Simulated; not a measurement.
Ge

Input file:

```
crystal:
  lattice:
    - [-3.9969482473, 0.0, 0.0]
    - [0.0, 0.0, -6.5963325278]
    - [0.0, -6.9229174395, 0.0]
  atoms:
    - { symbol: Ge, position: [0.0825629905, 0.9370884642, 0.3690841569] }
    - { symbol: Ge, position: [0.5825629905, 0.9370884642, 0.8690841569] }
    - { symbol: Ge, position: [0.4174370095, 0.4370884642, 0.1309158431] }
    - { symbol: Ge, position: [0.9174370095, 0.4370884642, 0.6309158431] }
    - { symbol: Ge, position: [-0.0825629905, 0.5629115358, 0.2975825097] }
    - { symbol: Ge, position: [0.4174370095, 0.5629115358, 0.7975825097] }
    - { symbol: Ge, position: [0.5825629905, 0.0629115358, 0.2024174903] }
    - { symbol: Ge, position: [1.0825629905, 0.0629115358, 0.7024174903] }
basis:
  ecutwfc: 420
kpoints:
  mp_grid: { grid: [10, 6, 6] }
hamiltonian:
  xc: pbesol
  pseudopotentials: { kind: paw, paw: { folder: soft_1 } }
scf:
  occupations: { method: gaussian, width: 0.15 }
output:
  forces: true
  stress: true
  eigenvalues: true
  write_density: true
  write_potential: true
  elf: true
  volumetric_format: npy
```

Command:

```sh
dft run input.yaml --threads 4 --pin off --max-ram 8192MiB --backend cpu --events-out ev --progress --plain --runs-dir out
```

Space group P2₁; a point of a scan over the structure, not its minimum; a cell that goes back to a database of computed crystals (as listed there, or changed since), not necessarily the ambient phase; not relaxed (largest force 0.7 eV/Å); PAW files of the earlier set (soft_1).

Computed with DFT PBEsol, scalar-relativistic, plane waves, PAW.

### Predict the valence pseudo-density and electron localisation function between the atoms.

Ge–Ge (2.45 Å): the density is about 0.5 e/Å³ at the midpoint; the ELF peaks at about 0.75 between the atoms.

### Does the calculation make it a metal, or give it a gap?

It is gapless in this calculation (a metal or semimetal).

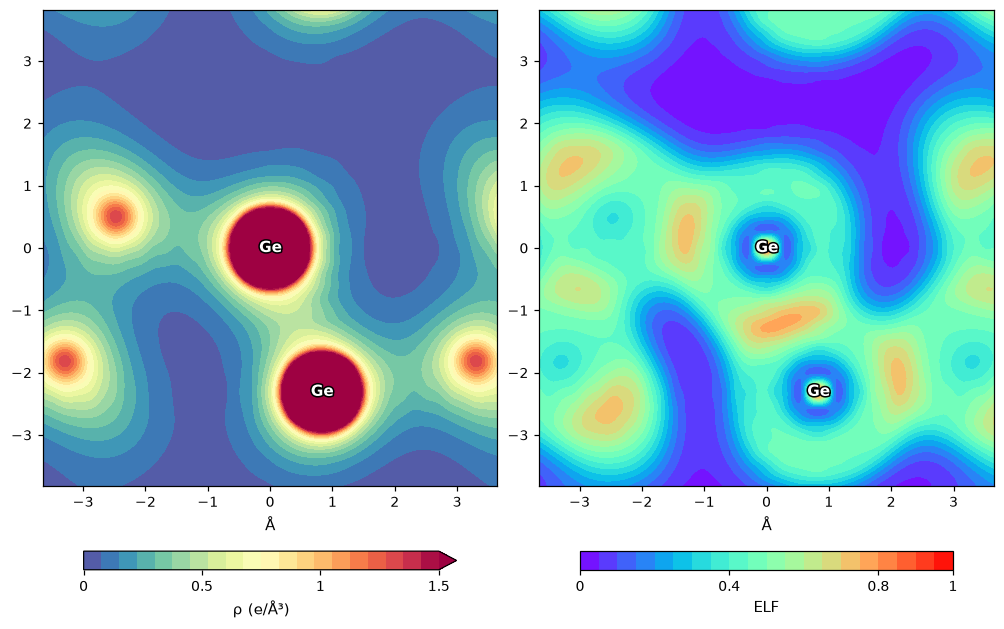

Computed valence pseudo-density and electron localisation function on the (100) plane of the calculation cell, in this order. Atoms just off the plane (Ge, 0.7 Å away) can leave unmarked features too.

In a PAW calculation such maps are meaningful between the atoms, not at the nuclei.

Run time: a run of the PBEsol single point behind this (8 atoms in its input) needed 76 s (wall time) on 4 threads of Arm Neoverse V1, with a peak memory of 1.3 GiB. The host was shared with other jobs. The program was a development build.
